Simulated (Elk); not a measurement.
The structure in question:

```
CELL_PARAMETERS angstrom
5.22450 0.00000 0.00000
0.00000 5.22450 0.00000
0.00000 0.00000 5.22450
ATOMIC_POSITIONS crystal
Mn 0.00000 0.00000 0.00000
S 0.50000 0.00000 0.00000
Mn 0.00000 0.50000 0.50000
S 0.50000 0.50000 0.50000
Mn 0.50000 0.00000 0.50000
S 0.00000 0.00000 0.50000
Mn 0.50000 0.50000 0.00000
S 0.00000 0.50000 0.00000
```

Q: Interpret the file: composition, symmetry and coordination.

A: The stoichiometry is MnS. It is face-centred cubic, space group Fm-3m (No. 225). In terms of structure types, this is rock salt (NaCl type). Cell content: 4 Mn, 4 S, that is 4 formula units. The neighbours of Mn are six S in an octahedral arrangement at 2.61 Å. S is coordinated by six Mn in an octahedral arrangement at 2.61 Å. The bonds build a three-dimensional framework.

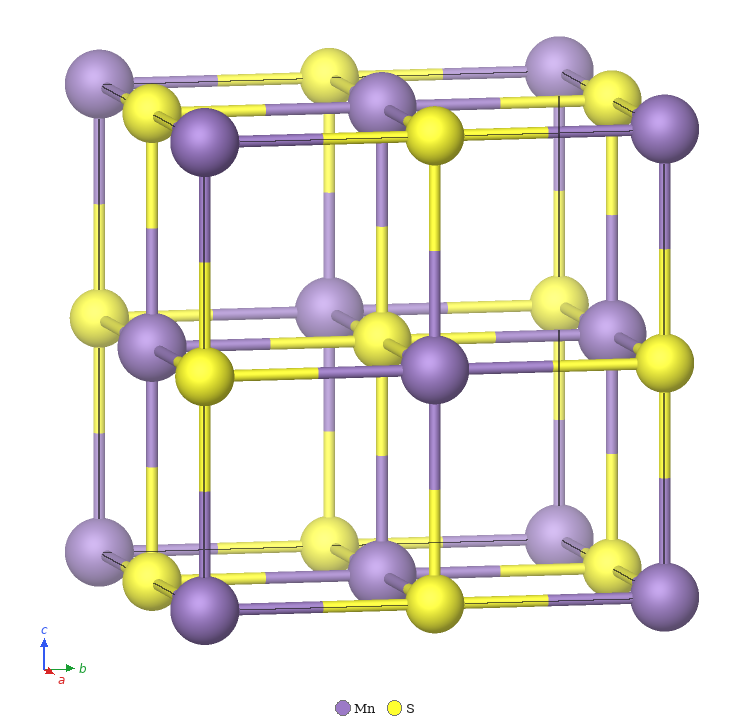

Structure drawing (ball-and-stick), viewed slightly off an axis. The edges of the conventional unit cell are marked. Colours: manganese light purple, sulfur yellow.

The cell started as a structure as deposited in the Crystallography Open Database. Earlier steps of the study may have refined or changed the cell and positions. An electronic-structure calculation with Elk was run on it.

The Elk run behind this (2 atoms in its input) took 2.1 min on one thread (processor not recorded).
